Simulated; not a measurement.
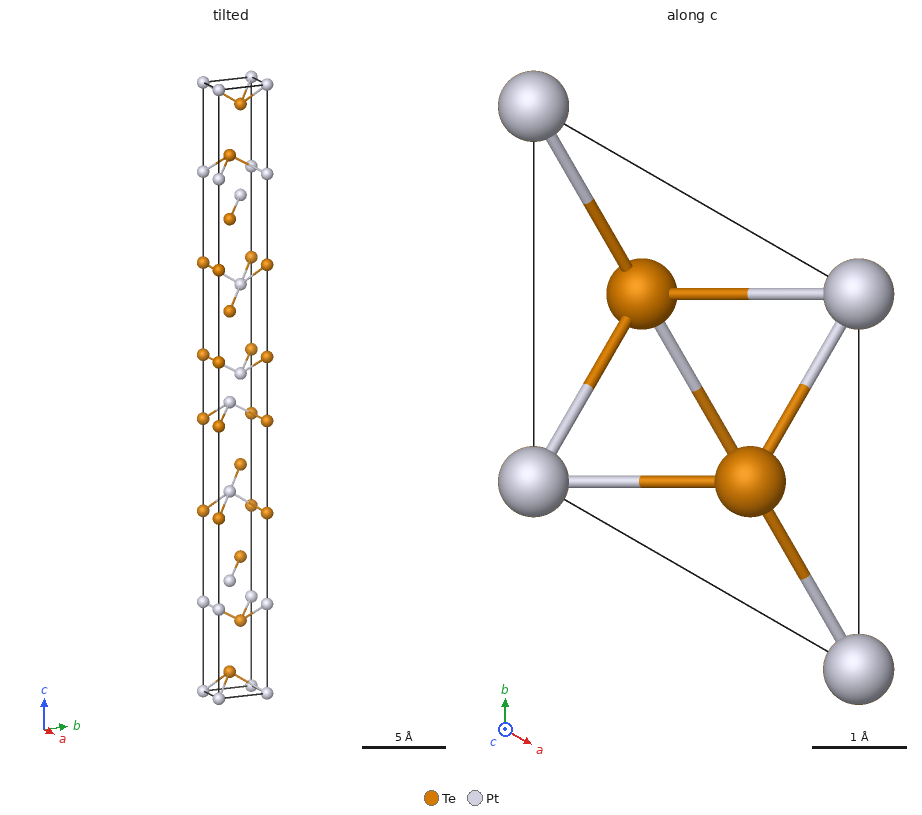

View slightly off an axis and along the c axis, drawn as a ball-and-stick model. Thin lines show the conventional unit cell, with boundary atoms drawn in all their periodic places.

Q: Which compound is drawn?

A: Te4Pt3. The cell holds 12 Te, 9 Pt, counting shared atoms by their share.

Q: Which Bravais lattice does it have?

A: Rhombohedral (trigonal R) lattice; the crystal system is trigonal.

Q: Describe the environment of the Te atoms.

A: Three Pt in a trigonal pyramidal arrangement at about 2.6 to 2.7 Å.

Q: Does the bonding give isolated units, chains, sheets or a framework?

A: The bonds build TePt and Te2Pt layers parallel to (001).

Starting structure: a structure as deposited in the Crystallography Open Database. The geometry comes from a coarse first relaxation with DFT r2SCAN, scalar-relativistic, plane waves, PAW.

Run time: the r2SCAN cell relaxation behind this (7 atoms in its input) took 1.7 min of wall time on 2 threads of Intel Xeon Platinum 8375C (Ice Lake). The host was shared with other jobs. The program was a development build.
